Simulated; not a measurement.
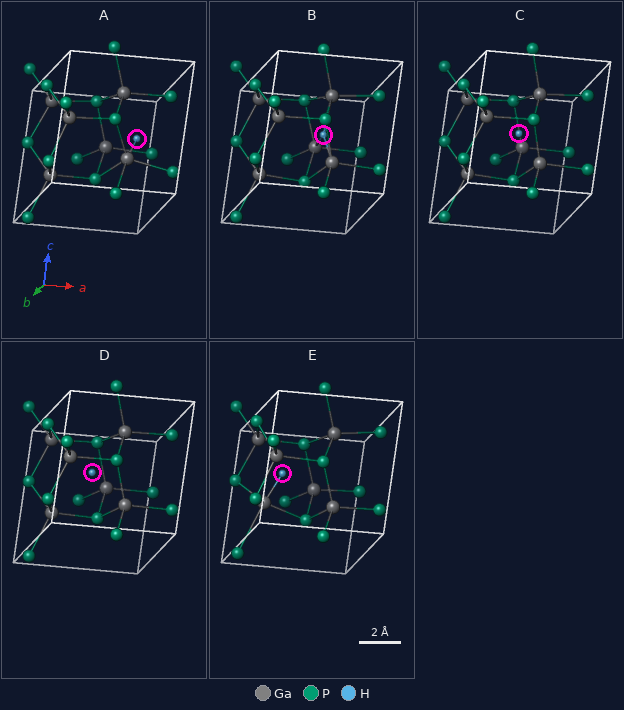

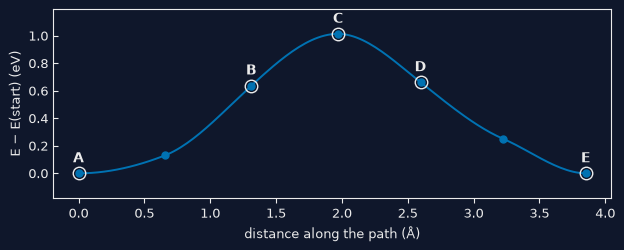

NEB run on a defect cell of composition Ga₆P₆H (cell charge −1) (13 atoms in the cell). Images are numbered from 0 (start) to 6 (end). Frames A to E are images 0, 2, 3, 4, 6. A ball-and-stick model of the simulation cell (origin moved), seen from a free direction. The moving atom is ringed, with any periodic copies. Bonds to atoms that aren't drawn are left out.

These are results of DFT PBE, scalar-relativistic, plane waves, PAW, not measurements. Run with plane-wave cutoff 420 eV; k-point mesh 2 × 3 × 3; Gaussian smearing 0.02 eV; 5 movable images; climbing image.

Question: Describe the mechanism and the energy profile.

Answer: The two ends have the same energy, and the highest point, image 3, lies 1.01 eV above the start. The H atom travels furthest, 3.20 Å from end to end, along −a, on a path that bends up to 0.13 Å away from the straight line. At the highest image its nearest neighbour (Ga) is 2.21 Å away, against 1.70 Å at the start, and the surrounding atoms stand up to 0.27 Å off the mean of their end positions. The band converged in 7 iterations, with a climbing image at the top.

Limits of the set-up: the periodic images lie only 6.4 Å apart, so the values are limited by the cell's size; the cell is charged, on a uniform background, and energies carry no finite-size correction.

Time and hardware: the PBE path search behind this (13 atoms in its input) took 4 min of wall time on 4 threads of Arm Neoverse V1, with a peak memory of 1.3 GiB. Command: `dft run input.yaml --threads 4 --pin off --max-ram 10240MiB --backend cpu --events-out ev --progress --plain --runs-dir out`. The host was shared with other jobs. The program was a development build.
